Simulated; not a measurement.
## What a change does: single-point calculation on Sr$_{2}$TiO$_{4}$

System: Sr$_{2}$TiO$_{4}$ (7 atoms in the cell).
Method of the first run: DFT with r2SCAN, PAW plane waves, Ueff = 3 eV on Ti d, spin-polarised.

The structure derives from an entry of the Crystallography Open Database. Text and figures count atoms from 1; the logs count them from 0 in places.

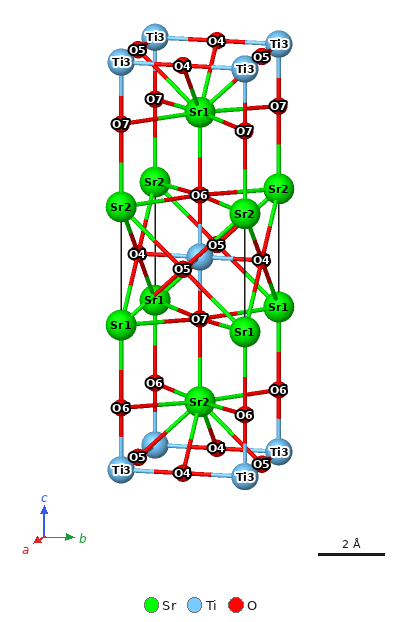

**Figure 1.** The structure (ball-and-stick view of the cell 2 times as large as that of the calculation, set on its symmetry axes, seen slightly off an axis; atoms are numbered from 1 in the order of the input).

Input file, the first run:
```yaml
crystal:
  lattice:
    - [-1.96011225, 1.96011225, 6.35875756]
    - [1.96011225, -1.96011225, 6.35875756]
    - [1.96011225, 1.96011225, -6.35875756]
  atoms:
    - { symbol: Sr, position: [0.355, 0.355, 0.0] }
    - { symbol: Sr, position: [0.645, 0.645, 0.0] }
    - { symbol: Ti, position: [0.0, 0.0, 0.0] }
    - { symbol: O, position: [0.5, 0.0, 0.5] }
    - { symbol: O, position: [0.0, 0.5, 0.5] }
    - { symbol: O, position: [0.152, 0.152, 0.0] }
    - { symbol: O, position: [0.848, 0.848, 0.0] }
kpoints:
  mp_grid: { grid: [6, 6, 6], shift: [0, 0, 0] }
magnetization:
  spin_polarized: true
scf:
  occupations: { method: fermi_dirac }
hamiltonian:
  pseudopotentials: { kind: paw }
  xc: r2scan
  hubbard: { projectors: atomic, sites: [{ species: Ti, l: d, u_eff: 3.0 }] }
basis:
  ecutwfc: 500
output:
  forces: true
  stress: true
  eigenvalues: true
  write_density: true
  write_potential: true
  elf: true
  volumetric_format: npy
```

Command:
```bash
dft run input.yaml --threads 1 --pin off --max-ram 2560MiB --backend cpu --events-out ev --progress --plain --runs-dir out
```

Hardware: 1 thread of an Arm (aarch64) CPU, shared host.

Output, shortened to warnings, some set-up lines, iterations and results (the first run):
```
Basis set: ecut = 500 eV, 2471 PW (Γ), FFT grids on a1−a2, a2, a1+a3, exchange–correlation on 180×216×120 points (64 copies of the dense FFT grid, shifted against one another)
Symmetry: 16 space group operations
k-points: 30 of 216
Initial density: superposition of atomic densities (chi_scale 0.1, normalization cell, long waves kept (reshape's long-wave potential 0.18 eV rms))
[...]
SCF iter   1: F=—  HF=-11898.262945 eV  |F-HF|=—  |Δ(HF+E_count)|=         —  Δρ=3.12e-2 (↑3.12e-2 ↓3.12e-2)  dr2=5.02e0  dr2_τ=1.09e-1  dr2_m=0.00e0  M=0.000 μB ∫|m|=0.000 …
SCF iter   2: F=—  HF=-11898.028475 eV  |F-HF|=—  |Δ(HF+E_count)|=   2.34e-1  Δρ=2.05e-2 (↑2.05e-2 ↓2.05e-2)  dr2=1.93e0  dr2_τ=1.50e-2  dr2_m=0.00e0  M=0.000 μB ∫|m|=0.000 …
SCF iter   3: F=—  HF=-11897.583319 eV  |F-HF|=—  |Δ(HF+E_count)|=   4.45e-1  Δρ=9.53e-3 (↑9.53e-3 ↓7.53e-3)  dr2=2.48e-1  dr2_τ=4.39e-3  dr2_m=9.85e-3  M=0.205 μB ∫|m|=0.206 …
SCF iter   4: F=—  HF=-11897.899016 eV  |F-HF|=—  |Δ(HF+E_count)|=         —  Δρ=7.78e-3 (↑6.75e-3 ↓7.78e-3)  dr2=1.49e-1  dr2_τ=3.37e-3  dr2_m=7.80e-3  M=0.000 μB ∫|m|=0.036 …
SCF iter   5: F=—  HF=-11898.333640 eV  |F-HF|=—  |Δ(HF+E_count)|=         —  Δρ=4.30e-3 (↑4.30e-3 ↓4.30e-3)  dr2=7.12e-2  dr2_τ=1.01e-3  dr2_m=0.00e0  M=0.000 μB ∫|m|=0.000 …
SCF iter   6: F=—  HF=-11898.442166 eV  |F-HF|=—  |Δ(HF+E_count)|=   1.09e-1  Δρ=2.46e-3 (↑2.46e-3 ↓2.46e-3)  dr2=2.40e-2  dr2_τ=2.96e-4  dr2_m=0.00e0  M=0.000 μB ∫|m|=0.000 …
SCF iter   7: F=—  HF=-11898.480499 eV  |F-HF|=—  |Δ(HF+E_count)|=   3.83e-2  Δρ=1.09e-3 (↑1.09e-3 ↓1.09e-3)  dr2=4.23e-3  dr2_τ=1.23e-4  dr2_m=0.00e0  M=0.000 μB ∫|m|=0.000 …
SCF iter   8: F=—  HF=-11898.480360 eV  |F-HF|=—  |Δ(HF+E_count)|=   1.39e-4  Δρ=5.74e-4 (↑5.74e-4 ↓5.74e-4)  dr2=1.28e-3  dr2_τ=3.24e-5  dr2_m=0.00e0  M=0.000 μB ∫|m|=0.000 …
SCF iter   9: F=—  HF=-11898.480384 eV  |F-HF|=—  |Δ(HF+E_count)|=   2.41e-5  Δρ=2.62e-4 (↑2.62e-4 ↓2.62e-4)  dr2=2.36e-4  dr2_τ=2.62e-6  dr2_m=0.00e0  M=0.000 μB ∫|m|=0.000 …
SCF iter  10: F=—  HF=-11898.480373 eV  |F-HF|=—  |Δ(HF+E_count)|=   1.16e-5  Δρ=7.87e-5 (↑7.87e-5 ↓7.87e-5)  dr2=2.49e-5  dr2_τ=6.18e-7  dr2_m=0.00e0  M=0.000 μB ∫|m|=0.000 …
SCF iter  11: F=—  HF=-11898.480480 eV  |F-HF|=—  |Δ(HF+E_count)|=   1.07e-4  Δρ=1.07e-5 (↑1.07e-5 ↓1.07e-5)  dr2=4.95e-7  dr2_τ=1.45e-8  dr2_m=0.00e0  M=0.000 μB ∫|m|=0.000 …
SCF iter  12: F=-11898.480480 eV  HF=-11898.480480 eV  |F-HF|=1.39e-9  |Δ(HF+E_count)|=   2.84e-7  Δρ=2.93e-6 (↑2.93e-6 ↓2.93e-6)  dr2=2.92e-8  dr2_τ=6.80e-10  dr2_m=0.00e0  …
SCF 1 converged in 12 iterations: F = -11898.480480 eV  dr2 = 2.92e-8
SCF converged after 12 iterations
Magnetization: 0.0000 μB (28.0000 up, 28.0000 down)
Absolute magnetization: 0.0000 μB (∫|ρ↑−ρ↓|)
Spin contamination: 0.0000 ħ² per cell (⟨S²⟩ above its minimum at these occupations)
Per-site moments (μB) at R_I (Å): [(0.0, 1.0649329223610002), (0.0, 1.0649329223610002), (0.0, 0.7973881980239999), (0.0, 0.808546303125), (0.0, 0.808546303125), (0.0, 0.797388198024), (0.0, 0.7973881980239999)]
Free energy (F): -11898.480480 eV
Harris-Foulkes:  -11898.480480 eV  (|F-HF|=1.39e-9)
Internal energy: -11898.480480 eV  (E = F + TS)
E sigma→0 (E₀):  -11898.480480 eV
Entropy (-TS):   -0.000000 eV (-0.000 meV/atom)
Fermi energy:    9.942707 eV
--- Per-component energies (eV) ---
  E_band       = -348.706817
  E_kinetic    = 1474.408746
  E_local      = -3882.444461  (includes V_loc(G=0)·N_el)
  E_nonlocal   = 592.474440
  E_hartree    = 1367.888789
  E_xc         = -720.356670
  E_vxc        = -920.482774  (∫ρ·V_xc dr)
  E_hubbard    = 3.359952  (on-site DFT+U / exact-exchange correction)
  E_vhub       = 1.137585  (the Hubbard potential's part of the band-sum identity)
  E_paw        = -7124.348100  (= ΣΔE_a)
  E_vpaw       = -405.276884  (= ΣTr[D̂ρ^β])
  E_aug_tail   = 0.004228  (compensation charges beyond the density's cutoff)
  E_vtau       = 55.700231  (kinetic-family band-sum trace: ∫τ·v_τ [+ j·A + Jᵃ·Aᵃ] dr)
  E_ewald      = -3608.794111
  E_core_change = -0.673294  (= ΣΔE_core)
  E_smearing   = -0.000000  (= −TS)
  E_closure    = 0.000000  (closes the sum)
  Σ components = -11898.480480   (vs F -11898.480480, Δ=0.00e0)
--- Forces (eV/Å), atoms counted from 1 ---
  atom   1  Sr     0.00000000    -0.00000000     0.20489787
  atom   2  Sr     0.00000000    -0.00000000    -0.20489787
  atom   3  Ti    -0.00000000     0.00000000     0.00000000
  atom   4  O      0.00000000     0.00000000     0.00000000
  atom   5  O      0.00000000    -0.00000000     0.00000000
  atom   6  O      0.00000000     0.00000000     1.35089201
  atom   7  O      0.00000000     0.00000000    -1.35089201
  max |Σ_I F_I| component: 2.22e-16 eV/Å
--- Stress (GPa, compression-positive) ---
       -1.597580      -0.000000      -0.000000
       -0.000000      -1.597580       0.000000
       -0.000000       0.000000       1.395667
  P = ⅓ Tr σ = -0.5998 GPa (-5.998 kbar)
Occupation matrices written to [file]
```

For the second run the input was changed thus:
```diff
+  symmetry: { detect: false }
+  dispersion: d4
```

Predict how the results change.

The total energies belong to different models, so their difference says nothing on which is more stable or more accurate. The pressure goes from −0.60 to −1.44 GPa. The dispersion correction adds attraction between all atoms, which pulls the cell inwards and lowers the pressure. The number of SCF iterations is the same. The irreducible k-points go from 30 to 112.

Output, shortened to warnings, some set-up lines, iterations and results (the second run):
```
Basis set: ecut = 500 eV, 2471 PW (Γ), FFT grids on a1−a2, a2, a1+a3, exchange–correlation on 180×216×120 points (64 copies of the dense FFT grid, shifted against one another)
Symmetry: 1 space group operations
k-points: 112 of 216 (time reversal used)
Initial density: superposition of atomic densities (chi_scale 0.1, normalization cell, long waves kept (reshape's long-wave potential 0.18 eV rms))
[...]
SCF iter   1: F=—  HF=-11898.735946 eV  |F-HF|=—  |Δ(HF+E_count)|=         —  Δρ=3.12e-2 (↑3.12e-2 ↓3.12e-2)  dr2=5.03e0  dr2_τ=1.09e-1  dr2_m=0.00e0  M=0.000 μB ∫|m|=0.000 …
SCF iter   2: F=—  HF=-11898.500908 eV  |F-HF|=—  |Δ(HF+E_count)|=   2.35e-1  Δρ=2.05e-2 (↑2.05e-2 ↓2.05e-2)  dr2=1.93e0  dr2_τ=1.50e-2  dr2_m=0.00e0  M=0.000 μB ∫|m|=0.000 …
SCF iter   3: F=—  HF=-11898.057054 eV  |F-HF|=—  |Δ(HF+E_count)|=   4.44e-1  Δρ=9.52e-3 (↑9.52e-3 ↓7.53e-3)  dr2=2.47e-1  dr2_τ=4.38e-3  dr2_m=9.79e-3  M=0.205 μB ∫|m|=0.205 …
SCF iter   4: F=—  HF=-11898.371794 eV  |F-HF|=—  |Δ(HF+E_count)|=         —  Δρ=7.78e-3 (↑6.76e-3 ↓7.78e-3)  dr2=1.49e-1  dr2_τ=3.36e-3  dr2_m=7.75e-3  M=0.000 μB ∫|m|=0.036 …
SCF iter   5: F=—  HF=-11898.806176 eV  |F-HF|=—  |Δ(HF+E_count)|=         —  Δρ=4.31e-3 (↑4.31e-3 ↓4.31e-3)  dr2=7.15e-2  dr2_τ=1.02e-3  dr2_m=0.00e0  M=0.000 μB ∫|m|=0.000 …
SCF iter   6: F=—  HF=-11898.914867 eV  |F-HF|=—  |Δ(HF+E_count)|=   1.09e-1  Δρ=2.46e-3 (↑2.46e-3 ↓2.46e-3)  dr2=2.41e-2  dr2_τ=2.97e-4  dr2_m=0.00e0  M=0.000 μB ∫|m|=0.000 …
SCF iter   7: F=—  HF=-11898.953349 eV  |F-HF|=—  |Δ(HF+E_count)|=   3.85e-2  Δρ=1.09e-3 (↑1.09e-3 ↓1.09e-3)  dr2=4.30e-3  dr2_τ=1.25e-4  dr2_m=0.00e0  M=0.000 μB ∫|m|=0.000 …
SCF iter   8: F=—  HF=-11898.953191 eV  |F-HF|=—  |Δ(HF+E_count)|=   1.58e-4  Δρ=5.73e-4 (↑5.73e-4 ↓5.73e-4)  dr2=1.27e-3  dr2_τ=3.23e-5  dr2_m=0.00e0  M=0.000 μB ∫|m|=0.000 …
SCF iter   9: F=—  HF=-11898.953221 eV  |F-HF|=—  |Δ(HF+E_count)|=   3.06e-5  Δρ=2.60e-4 (↑2.60e-4 ↓2.60e-4)  dr2=2.32e-4  dr2_τ=2.61e-6  dr2_m=0.00e0  M=0.000 μB ∫|m|=0.000 …
SCF iter  10: F=—  HF=-11898.953212 eV  |F-HF|=—  |Δ(HF+E_count)|=   8.96e-6  Δρ=7.82e-5 (↑7.82e-5 ↓7.82e-5)  dr2=2.45e-5  dr2_τ=6.20e-7  dr2_m=0.00e0  M=0.000 μB ∫|m|=0.000 …
SCF iter  11: F=—  HF=-11898.953322 eV  |F-HF|=—  |Δ(HF+E_count)|=   1.10e-4  Δρ=1.08e-5 (↑1.08e-5 ↓1.08e-5)  dr2=5.00e-7  dr2_τ=1.46e-8  dr2_m=0.00e0  M=0.000 μB ∫|m|=0.000 …
SCF iter  12: F=-11898.953322 eV  HF=-11898.953322 eV  |F-HF|=1.47e-9  |Δ(HF+E_count)|=   2.84e-7  Δρ=2.90e-6 (↑2.90e-6 ↓2.90e-6)  dr2=2.86e-8  dr2_τ=6.76e-10  dr2_m=0.00e0  …
SCF 1 converged in 12 iterations: F = -11898.953322 eV  dr2 = 2.86e-8
SCF converged after 12 iterations
Magnetization: 0.0000 μB (28.0000 up, 28.0000 down)
Absolute magnetization: 0.0000 μB (∫|ρ↑−ρ↓|)
Spin contamination: 0.0000 ħ² per cell (⟨S²⟩ above its minimum at these occupations)
Per-site moments (μB) at R_I (Å): [(0.0, 1.0649329223610002), (0.0, 1.0649329223610002), (0.0, 0.7973881980239999), (0.0, 0.808546303125), (0.0, 0.808546303125), (0.0, 0.797388198024), (0.0, 0.7973881980239999)]
Free energy (F): -11898.953322 eV
Harris-Foulkes:  -11898.953322 eV  (|F-HF|=1.47e-9)
Internal energy: -11898.953322 eV  (E = F + TS)
E sigma→0 (E₀):  -11898.953322 eV
Entropy (-TS):   -0.000000 eV (-0.000 meV/atom)
Fermi energy:    9.942708 eV
--- Per-component energies (eV) ---
  E_band       = -348.706779
  E_kinetic    = 1474.408734
  E_local      = -3882.444380  (includes V_loc(G=0)·N_el)
  E_nonlocal   = 592.474425
  E_hartree    = 1367.888727
  E_xc         = -720.356670
  E_vxc        = -920.482774  (∫ρ·V_xc dr)
  E_hubbard    = 3.359952  (on-site DFT+U / exact-exchange correction)
  E_vhub       = 1.137585  (the Hubbard potential's part of the band-sum identity)
  E_paw        = -7124.348092  (= ΣΔE_a)
  E_vpaw       = -405.276882  (= ΣTr[D̂ρ^β])
  E_aug_tail   = 0.004228  (compensation charges beyond the density's cutoff)
  E_vtau       = 55.700230  (kinetic-family band-sum trace: ∫τ·v_τ [+ j·A + Jᵃ·Aᵃ] dr)
  E_ewald      = -3608.794111
  E_disp       = -0.472842  (pairwise vdW)
  E_core_change = -0.673294  (= ΣΔE_core)
  E_smearing   = -0.000000  (= −TS)
  E_closure    = 0.000000  (closes the sum)
  Σ components = -11898.953322   (vs F -11898.953322, Δ=0.00e0)
--- Forces (eV/Å), atoms counted from 1 ---
  atom   1  Sr    -0.00000021     0.00000022     0.20124864
  atom   2  Sr    -0.00000016    -0.00000053    -0.20124821
  atom   3  Ti     0.00000023     0.00000024     0.00000008
  atom   4  O      0.00000004     0.00000001     0.00000002
  atom   5  O      0.00000002     0.00000002     0.00000001
  atom   6  O     -0.00000134    -0.00000124     1.34242839
  atom   7  O      0.00000115     0.00000103    -1.34242875
  max |Σ_I F_I| component: 2.67e-7 eV/Å
--- Stress (GPa, compression-positive) ---
       -2.433371       0.000001      -0.000001
        0.000001      -2.433363       0.000002
       -0.000001       0.000002       0.555094
  P = ⅓ Tr σ = -1.4372 GPa (-14.372 kbar)
Occupation matrices written to [file]
```

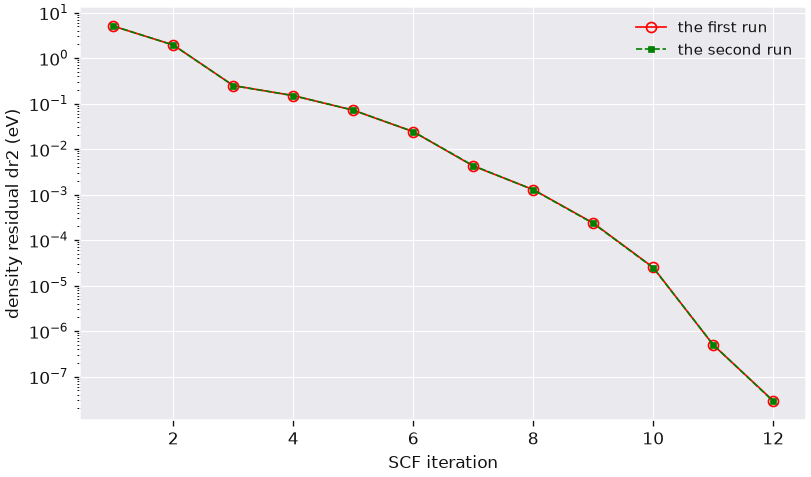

**Figure 2.** Convergence of the two runs: density residual dr2 against the SCF iteration. The first run takes 12 iterations in all, and the second run takes 12.

The two runs side by side:

| quantity | the first run | the second run |
| --- | --- | --- |
| outcome | converged | converged |
| free energy per atom (eV) | −1699.7829 | −1699.8505 |
| net moment of the cell (μB) | 0.00 | 0.00 |
| absolute moment of the cell (μB) | 0.00 | 0.00 |
| pressure (GPa) | −0.60 | −1.44 |
| largest force (eV/Å) | 1.351 | 1.342 |
| SCF iterations | 12 | 12 |
| irreducible k-points | 30 | 112 |
| plane waves at Γ | 2471 | 2471 |
| wall time (shared host) | 29 s | 2.3 min |

For both runs: Warnings: spin is on but no starting moments are given.
